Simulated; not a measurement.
**Geometry relaxation, with input and output: Al (part 1 of 2)**

System: Al (interface cell, 21 atoms in the cell).
Method: DFT PBE, scalar-relativistic, plane waves, PAW, no spin polarisation.

The structure derives from an entry of the Crystallography Open Database. It belongs to a series of runs on one base structure; here: symmetric tilt boundary Sigma 11 (3 1 1), mirror on the next plane, shift [0, 0].

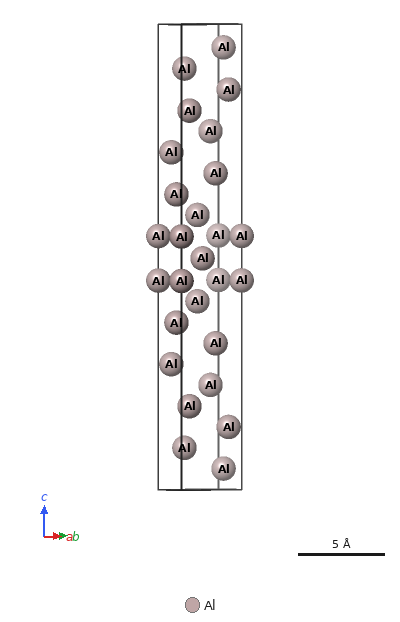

Fig. 1: The structure as given in the input (spheres-only view of the cell of the calculation, seen at an oblique angle). An atom can appear more than once, as a periodic image.

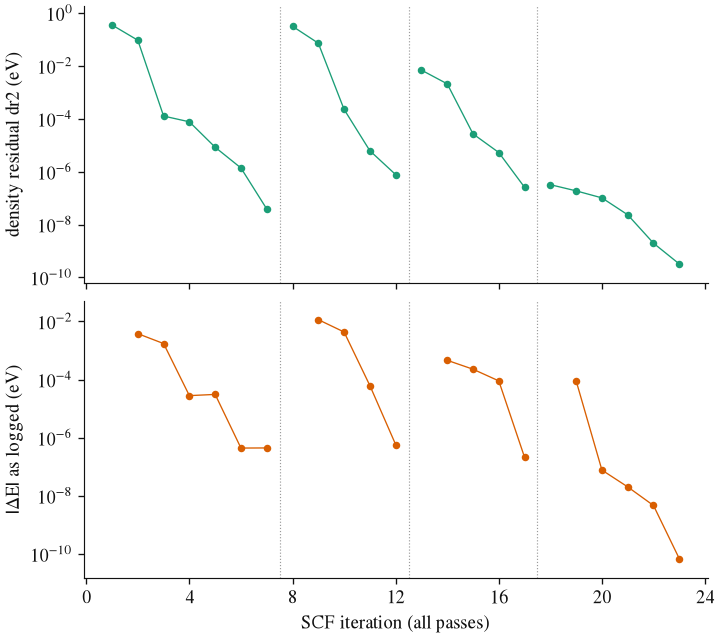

Fig. 2: Convergence of the self-consistent field: density residual dr2 and size of the energy change against the SCF iteration. The dotted lines part the SCF passes of the relaxation: geometry steps, rejected trials and re-solves on a re-selected basis. The passes take 7, 5, 5 and 6 iterations.

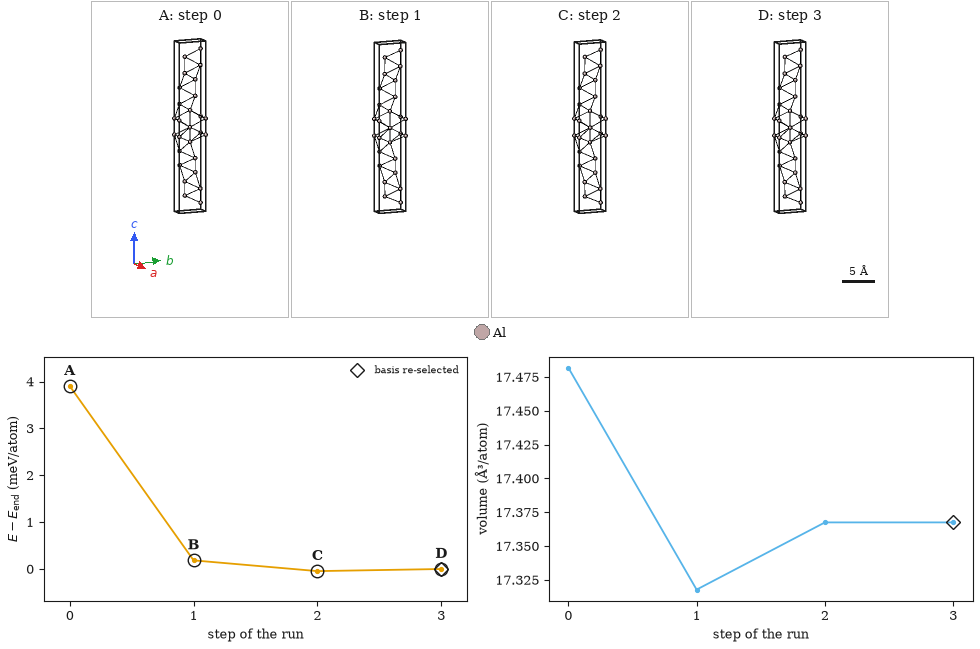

Fig. 3: Frames of the relaxation (ball-and-stick view of the cell of the calculation, seen slightly off an axis) above the curves, on which the letters mark them (the first geometry is step 0 here and step 1 in the log).

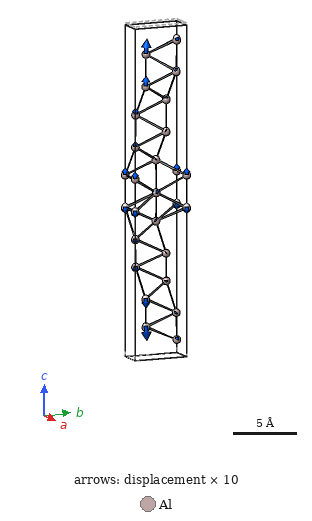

Fig. 4: Start (faint) and end (solid) with the displacements (without the part carried along by the change of the cell) as blue arrows, magnified 10 times (ball-and-stick view of the cell of the calculation, seen slightly off an axis). The largest moves relative to the cell, 0.13 Å, are those of Al1 and Al12. The drawn cell changes as follows: a stays at 2.858 Å, b stays at 4.950 Å, c 27.108 → 26.931 Å (−0.7 %); the volume changes by −0.7 %. Among the contacts that change: Al10–Al21 2.590 → 2.694 Å, Al12–Al14 2.858 → 2.788 Å, Al12–Al19 2.858 → 2.926 Å, Al10–Al11 2.891 → 2.938 Å. Over 2 geometry steps the energy falls by 3.9 meV per atom. Largest force component: 0.49 eV/Å at the start, 0.017 eV/Å at the end. The pressure goes from −0.51 to −0.25 GPa. A last SCF at the same geometry on a re-selected plane-wave basis shifts the energy by +0.0 meV per atom. (Atoms are counted from 1 in the order of the input.)

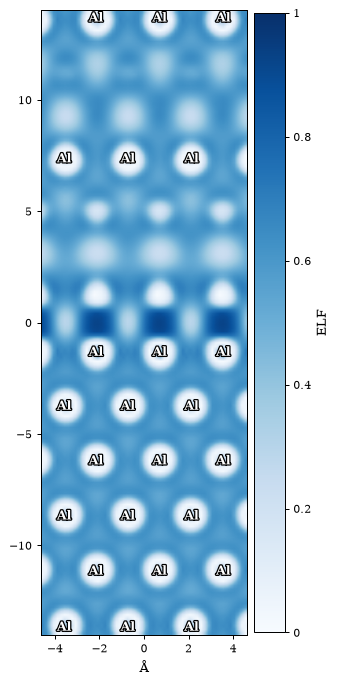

Fig. 5: Electron localisation function on the (011̄) plane of the calculation cell. The section cuts through Al sites. Al–Al (2.81 Å): the ELF peaks at about 0.65 between the atoms. Al–Al (2.86 Å): the ELF is about 0.65 at the midpoint, which marks metallic bonding. Al–Al (2.86 Å): the ELF is about 0.65 at the midpoint, which marks metallic bonding. The plotted fields are those of the smooth pseudo-waves, so they aren't physical inside the PAW spheres.

These pictures come from the run below.

**The input**
```yaml
crystal:
  lattice:
    - [2.857741536, 0.0, 0.0]
    - [-1.428870768, 4.7390282114, 0.0]
    - [0.0, 0.0, 27.1079918758]
  atoms:
    - { symbol: Al, position: [0.1818181818, 0.3636363636, 0.0898580624] }
    - { symbol: Al, position: [0.3636363636, 0.7272727273, 0.2247125833] }
    - { symbol: Al, position: [0.4545454545, 0.9090909091, 0.0449065554] }
    - { symbol: Al, position: [0.0909090909, 0.1818181818, 0.2696640902] }
    - { symbol: Al, position: [0.2727272727, 0.5454545455, 0.4045186111] }
    - { symbol: Al, position: [0.6363636364, 0.2727272727, 0.1797610763] }
    - { symbol: Al, position: [0.8181818182, 0.6363636364, 0.3146155972] }
    - { symbol: Al, position: [0.9090909091, 0.8181818182, 0.1348095693] }
    - { symbol: Al, position: [0.5454545455, 0.0909090909, 0.3595671041] }
    - { symbol: Al, position: [0.0, 0.0, 0.449470118] }
    - { symbol: Al, position: [0.7272727273, 0.4545454545, 0.4972332882] }
    - { symbol: Al, position: [0.1818181818, 0.3636363636, 0.9046085141] }
    - { symbol: Al, position: [0.3636363636, 0.7272727273, 0.7697539932] }
    - { symbol: Al, position: [0.4545454545, 0.9090909091, 0.949560021] }
    - { symbol: Al, position: [0.0909090909, 0.1818181818, 0.7248024863] }
    - { symbol: Al, position: [0.2727272727, 0.5454545455, 0.5899479654] }
    - { symbol: Al, position: [0.6363636364, 0.2727272727, 0.8147055002] }
    - { symbol: Al, position: [0.8181818182, 0.6363636364, 0.6798509793] }
    - { symbol: Al, position: [0.9090909091, 0.8181818182, 0.8596570071] }
    - { symbol: Al, position: [0.5454545455, 0.0909090909, 0.6348994724] }
    - { symbol: Al, position: [0.0, 0.0, 0.5449964585] }
basis:
  ecutwfc: 420
kpoints:
  mp_grid: { grid: [12, 12, 2] }
hamiltonian:
  xc: pbe
scf:
  occupations: { method: gaussian, width: 0.1 }
output:
  forces: true
  stress: true
  eigenvalues: true
  populations: true
  write_density: true
  write_potential: true
  elf: true
  volumetric_format: npy
relax:
  adjacent_minimum: "off"
  f_tol: 0.02
  max_steps: 60
  cell: { fix: [a, b, alpha, beta, gamma], stress_tol: 0.1 }
```

Launched with:
```bash
dft run input.yaml --threads 4 --pin off --max-ram 11264MiB --backend cpu --events-out ev --progress --plain --runs-dir out
```

**The program's output**
```
Engine: dft, x86_64-unknown-linux-gnu
Pseudopotentials: kind: paw
Pseudopotential: Al, paw, valence charge 3, recommended cutoff 420 eV (normal), Al.paw
Functional definition: PBE
  parameter kappa = 0.804
  parameter beta = 0.06672455060314922
  exchange = pbe_x(kappa = kappa, mu = beta*pi^2/3)
  correlation = pbe_c(beta = beta)
Crystal: 21 atoms, lattice volume = 367.121 Å³
Basis set: ecut = 420 eV, 7229 PW (Γ), exchange–correlation on 40×72×384 points (8 copies of the dense FFT grid, shifted against one another)
Bands: 53, of which v1, the nominal top of the filled ones, is band 32 counted from 1 (31 counted from 0)
Symmetry: 4 space group operations
Space group: Amm2 (ITA 38), of the structure as read, at distance tolerance 7.2e-5 Å
k-points: 86 of 288 (time reversal used)
Non-local potential: Al, projectors of the file, l = 0: 2, l = 1: 2, l = 2: 1
PAW form: soft (Blöchl's): semilocal exchange-correlation on the pseudo side does not see the compensation charge
PAW one-centre angular grid: Al, 110 points (default); XC on 64 Gauss nodes
Initial density: superposition of atomic densities (neutral atoms: chi_scale 0, normalization atom), corrected by the library's trained network
Initial wavefunctions: pseudopotential atomic-orbital guess
Functional: x = pbe(κ = 0.804, μ = 0.2195149727645171), c = pbe(β = 0.06672455060314922)
SCF iter   1: F=—  HF=-11286.521125 eV  |F-HF|=—  |Δ(HF+E_count)|=         —  Δρ=1.40e-3  dr2=3.54e-1  ethr=1.77e-3  ⟨swp⟩=7.4  Hψ=23404  notcnv=0  defer=66
preconditioner: auto → Kerker (q_TF=auto, 2.034 Å⁻¹)  [metal: Δε(μ)=0.013 eV  Ē_g=6.815 eV  σ=0.100 eV  W_gap=0.07  n_scr=42 (ndim 8)  ℏωp=15.4 eV  f_vac=0.000  D(μ)=7.91/eV (n_scr^D=42)]
SCF iter   2: F=—  HF=-11286.517337 eV  |F-HF|=—  |Δ(HF+E_count)|=   3.79e-3  Δρ=7.99e-4  dr2=9.38e-2  ethr=5.62e-4  ⟨swp⟩=1.0  Hψ=5246  notcnv=0  defer=96
SCF iter   3: F=—  HF=-11286.515610 eV  |F-HF|=—  |Δ(HF+E_count)|=   1.73e-3  Δρ=1.30e-4  dr2=1.27e-4  ethr=1.49e-4  ⟨swp⟩=1.0  Hψ=3441  notcnv=0  defer=96
SCF iter   4: F=—  HF=-11286.515582 eV  |F-HF|=—  |Δ(HF+E_count)|=   2.80e-5  Δρ=4.89e-5  dr2=7.69e-5  ethr=2.02e-7  ⟨swp⟩=2.2  Hψ=6111  notcnv=0  defer=96
SCF iter   5: F=—  HF=-11286.515613 eV  |F-HF|=—  |Δ(HF+E_count)|=   3.08e-5  Δρ=1.76e-5  dr2=8.40e-6  ethr=1.22e-7  ⟨swp⟩=1.1  Hψ=3451  notcnv=0  defer=96
SCF iter   6: F=—  HF=-11286.515613 eV  |F-HF|=—  |Δ(HF+E_count)|=   4.40e-7  Δρ=7.70e-6  dr2=1.38e-6  ethr=1.33e-8  ⟨swp⟩=2.2  Hψ=4826  notcnv=0  defer=96
SCF iter   7: F=-11286.515614 eV  HF=-11286.515614 eV  |F-HF|=2.88e-8  |Δ(HF+E_count)|=   4.44e-7  Δρ=1.96e-6  dr2=3.89e-8  ethr=1.59e-10  ⟨swp⟩=19.6  Hψ=37240  notcnv=0
SCF 1 converged in 7 iterations: F = -11286.515614 eV  dr2 = 3.89e-8
  greatest PAW one-centre occupation: 0.468 electrons in one spin orbital (limit 2), on the Al atom at site 13 (counted from 0), in its partial waves of l = 0
relax step   1: F+E_penalty+E_count = -11286.51561391 eV  Δ(F+E_penalty+E_count) = +0.000e0 eV  max|allowed force component| = 4.911e-1 eV/Å  Δτ_max = 0.0000 Å  P = -0.511 GPa  Ω = 367.121 Å³  fix = [a, b, alpha, beta, gamma]  reactions: a -0.138, b -1.173 GPa; gamma +0.312 GPa/rad  (7 SCF iters, dr2 threshold 1.00e-7 eV, accepted)
Crystal: 21 atoms, lattice volume = 363.675 Å³
Basis set: ecut = 420 eV, 7115 PW (Γ), exchange–correlation on 40×72×384 points (8 copies of the dense FFT grid, shifted against one another)
Initial density: handed on by an earlier stage of this run
Initial wavefunctions: those handed on with the density
iter 1 solved again at ethr=3.64e-4 eV; its pass at ethr=3.10e-3 eV (dr2=2.29e-1 eV) is discarded
SCF iter   1: F=—  HF=-11286.609495 eV  |F-HF|=—  |Δ(HF+E_count)|=         —  Δρ=2.54e-3  dr2=3.16e-1  ethr=3.64e-4  ⟨swp⟩=2.3  Hψ=23847  notcnv=0  defer=5
eigensolver tolerance schedule calibrated: the retry pair's looser diagonalisation under-reported the residual by θ = 0.27 (0.30/decade); ethr = c·dr2/N_el runs at the constant in force after the calibration composes with the one it found (an armed cap, an earlier calibration), c = 1.1e-2
preconditioner: auto → Kerker (q_TF=auto, 2.037 Å⁻¹)  [metal: Δε(μ)=0.002 eV  Ē_g=6.845 eV  σ=0.100 eV  W_gap=0.01  n_scr=42 (ndim 8)  ℏωp=15.5 eV  f_vac=0.000  D(μ)=7.80/eV (n_scr^D=42)]
SCF iter   2: F=—  HF=-11286.597950 eV  |F-HF|=—  |Δ(HF+E_count)|=   1.15e-2  Δρ=1.48e-3  dr2=7.25e-2  ethr=5.75e-5  ⟨swp⟩=1.1  Hψ=4580  notcnv=0  defer=1
SCF iter   3: F=—  HF=-11286.593629 eV  |F-HF|=—  |Δ(HF+E_count)|=   4.32e-3  Δρ=2.24e-4  dr2=2.27e-4  ethr=1.32e-5  ⟨swp⟩=2.4  Hψ=6465  notcnv=0  defer=1
SCF iter   4: F=—  HF=-11286.593692 eV  |F-HF|=—  |Δ(HF+E_count)|=   6.21e-5  Δρ=3.46e-5  dr2=6.19e-6  ethr=4.12e-8  ⟨swp⟩=2.1  Hψ=7291  notcnv=0  defer=1
SCF iter   5: F=-11286.593692 eV  HF=-11286.593692 eV  |F-HF|=1.98e-7  |Δ(HF+E_count)|=   5.81e-7  Δρ=8.15e-6  dr2=7.75e-7  ethr=3.82e-10  ⟨swp⟩=18.6  Hψ=37860  notcnv=0
the search or the solves at the SCF's close seem to have found levels that the self-consistency loop had missed (the run counts 4). By its estimate they hold under 1e-12 electrons; where the run keeps them, the occupations were computed again with them
SCF 2 converged in 5 iterations: F = -11286.593692 eV  dr2 = 7.75e-7
  greatest PAW one-centre occupation: 0.465 electrons in one spin orbital (limit 2), on the Al atom at site 13 (counted from 0), in its partial waves of l = 0
relax step   2: F+E_penalty+E_count = -11286.59369190 eV  Δ(F+E_penalty+E_count) = -7.808e-2 eV  max|allowed force component| = 9.325e-2 eV/Å  Δτ_max = 0.1182 Å  P = -0.010 GPa  Ω = 363.675 Å³  energy of the carried Pulay correction = +1.426e-3 eV  fix = [a, b, alpha, beta, gamma]  reactions: a +0.188, b -0.640 GPa; gamma +0.250 GPa/rad  (5 SCF iters, dr2 threshold 2.10e-6 eV, accepted)
Crystal: 21 atoms, lattice volume = 364.718 Å³
Basis set: ecut = 420 eV, 7129 PW (Γ), exchange–correlation on 40×72×384 points (8 copies of the dense FFT grid, shifted against one another)
iter 1 solved again at ethr=1.04e-5 eV; its pass at ethr=3.10e-3 eV (dr2=6.55e-3 eV) is discarded
SCF iter   1: F=—  HF=-11286.599102 eV  |F-HF|=—  |Δ(HF+E_count)|=         —  Δρ=4.99e-4  dr2=6.95e-3  ethr=1.04e-5  ⟨swp⟩=1.9  Hψ=18748  notcnv=0  defer=1
preconditioner: auto → Kerker (q_TF=auto, 2.036 Å⁻¹)  [metal: Δε(μ)=0.004 eV  Ē_g=6.832 eV  σ=0.100 eV  W_gap=0.02  n_scr=42 (ndim 8)  ℏωp=15.4 eV  f_vac=0.000  D(μ)=7.85/eV (n_scr^D=42)]
SCF iter   2: F=—  HF=-11286.598643 eV  |F-HF|=—  |Δ(HF+E_count)|=   4.59e-4  Δρ=2.98e-4  dr2=2.10e-3  ethr=1.04e-5  ⟨swp⟩=1.0  Hψ=4558  notcnv=0
SCF iter   3: F=—  HF=-11286.598417 eV  |F-HF|=—  |Δ(HF+E_count)|=   2.27e-4  Δρ=3.72e-5  dr2=2.69e-5  ethr=3.33e-6  ⟨swp⟩=1.3  Hψ=5268  notcnv=0
SCF iter   4: F=—  HF=-11286.598506 eV  |F-HF|=—  |Δ(HF+E_count)|=   8.99e-5  Δρ=1.36e-5  dr2=5.30e-6  ethr=4.27e-8  ⟨swp⟩=2.5  Hψ=6636  notcnv=0
SCF iter   5: F=-11286.598507 eV  HF=-11286.598507 eV  |F-HF|=5.81e-8  |Δ(HF+E_count)|=   2.11e-7  Δρ=4.37e-6  dr2=2.56e-7  ethr=8.63e-10  ⟨swp⟩=15.1  Hψ=34204  notcnv=0
the search or the solves at the SCF's close seem to have found levels that the self-consistency loop had missed (the run counts 1). By its estimate they hold under 1e-12 electrons; where the run keeps them, the occupations were computed again with them
SCF 3 converged in 5 iterations: F = -11286.598507 eV  dr2 = 2.56e-7
  greatest PAW one-centre occupation: 0.466 electrons in one spin orbital (limit 2), on the Al atom at site 13 (counted from 0), in its partial waves of l = 0
relax step   3: F+E_penalty+E_count = -11286.59850660 eV  Δ(F+E_penalty+E_count) = -4.815e-3 eV  max|allowed force component| = 1.726e-2 eV/Å  Δτ_max = 0.0130 Å  P = -0.249 GPa  Ω = 364.718 Å³  energy of the carried Pulay correction = +9.927e-4 eV  fix = [a, b, alpha, beta, gamma]  reactions: a +0.025, b -0.760 GPa; gamma +0.237 GPa/rad  (5 SCF iters, dr2 threshold 5.43e-7 eV, accepted)
Initial wavefunctions: pseudopotential atomic-orbital guess (no wavefunctions were taken with the density)
iter 1 solved again at ethr=3.40e-7 eV; its pass at ethr=3.10e-3 eV (dr2=2.14e-4 eV) is discarded
SCF iter   1: F=—  HF=-11286.597471 eV  |F-HF|=—  |Δ(HF+E_count)|=         —  Δρ=8.80e-6  dr2=3.22e-7  ethr=3.40e-7  ⟨swp⟩=3.5  Hψ=35891  notcnv=0
preconditioner: auto → Kerker (q_TF=auto, 2.036 Å⁻¹)  [metal: Δε(μ)=0.002 eV  Ē_g=6.832 eV  σ=0.100 eV  W_gap=0.01  n_scr=42 (ndim 8)  ℏωp=15.4 eV  f_vac=0.000  D(μ)=7.85/eV (n_scr^D=42)]
SCF iter   2: F=—  HF=-11286.597561 eV  |F-HF|=—  |Δ(HF+E_count)|=   8.99e-5  Δρ=4.67e-6  dr2=1.88e-7  ethr=5.10e-10  ⟨swp⟩=2.9  Hψ=8472  notcnv=0
SCF iter   3: F=—  HF=-11286.597561 eV  |F-HF|=—  |Δ(HF+E_count)|=   7.68e-8  Δρ=2.18e-6  dr2=1.02e-7  ethr=2.98e-10  ⟨swp⟩=1.2  Hψ=4571  notcnv=0
SCF iter   4: F=—  HF=-11286.597561 eV  |F-HF|=—  |Δ(HF+E_count)|=   2.03e-8  Δρ=1.10e-6  dr2=2.34e-8  ethr=1.62e-10  ⟨swp⟩=1.5  Hψ=4631  notcnv=0
SCF iter   5: F=—  HF=-11286.597561 eV  |F-HF|=—  |Δ(HF+E_count)|=   4.65e-9  Δρ=4.15e-7  dr2=1.97e-9  ethr=3.72e-11  ⟨swp⟩=2.1  Hψ=5478  notcnv=0
SCF iter   6: F=-11286.597561 eV  HF=-11286.597561 eV  |F-HF|=1.62e-10  |Δ(HF+E_count)|=  6.91e-11  Δρ=2.26e-7  dr2=3.23e-10  ethr=1.33e-12  ⟨swp⟩=13.5  Hψ=22994  notcnv=0
the search or the solves at the SCF's close seem to have found levels that the self-consistency loop had missed (the run counts 1). By its estimate they hold under 1e-12 electrons; where the run keeps them, the occupations were computed again with them
SCF 4 converged in 6 iterations: F = -11286.597561 eV  dr2 = 3.23e-10
```

A run of the PBE cell relaxation behind this (21 atoms in its input) took 3.4 min on 4 threads of Arm Neoverse V2, with a peak memory of 1.6 GiB. The host was shared, so the time is rough. The program was a development build.
